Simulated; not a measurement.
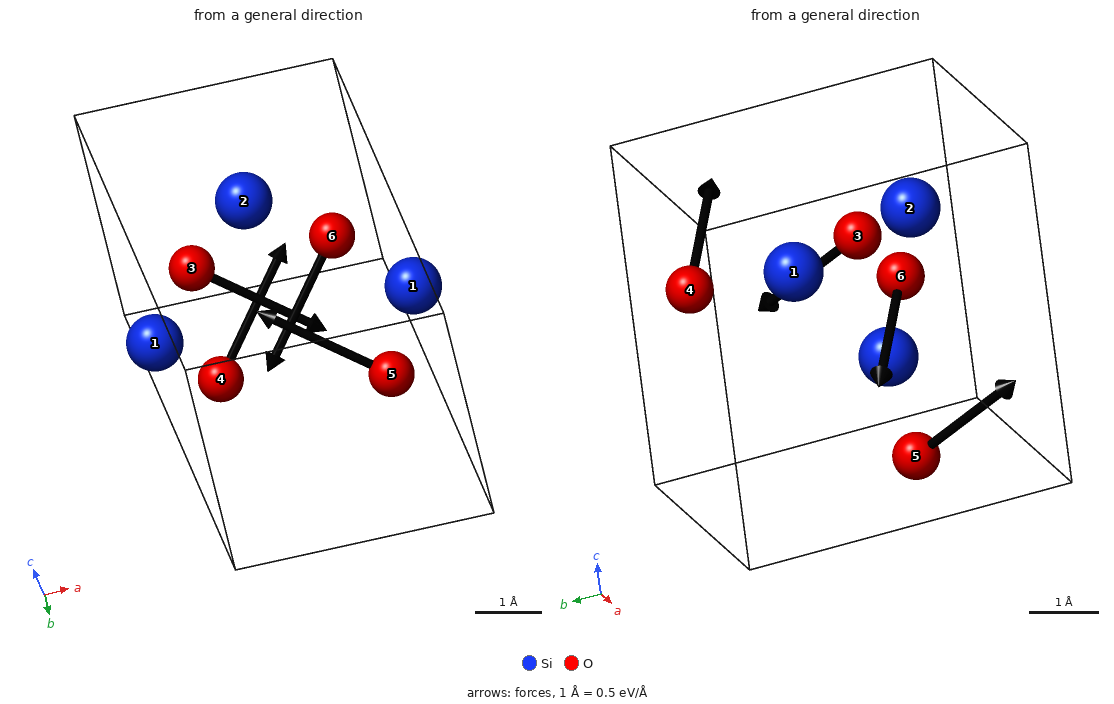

We look at a spheres-only model of the crystal from two general directions. Atoms at the boundary of the cell (the run's own, in a reduced setting) (the box) are drawn once for each face, edge or corner they touch. The arrows are the computed forces on the atoms.

System: SiO₂. All computed values are from the program, DFT PBE, scalar-relativistic, plane waves, PAW. Settings: an energy cutoff of 420 eV, k-points about 0.25 Å⁻¹ apart, Gaussian smearing of 0.02 eV, no spin polarisation.

**Is this an equilibrium geometry?**

No. The atoms still feel forces of up to about 0.99 eV/Å, far above a usual threshold of 0.01 to 0.03 eV/Å.

**Which atom is pushed hardest?**

All O atoms, about 0.99 eV/Å.

The cell started as a structure as deposited in the Crystallography Open Database. The cell was then strained or its atoms displaced on purpose. The program was used for an electronic-structure calculation on it.

The PBE single point behind this (6 atoms in its input) took 3.4 s (wall time) on one thread (processor not recorded). Launch command: `dft run input.yaml --threads 1 --pin off --max-ram 1331MiB --backend cpu --events-out ev --progress --plain --runs-dir out`. The program was a development build.
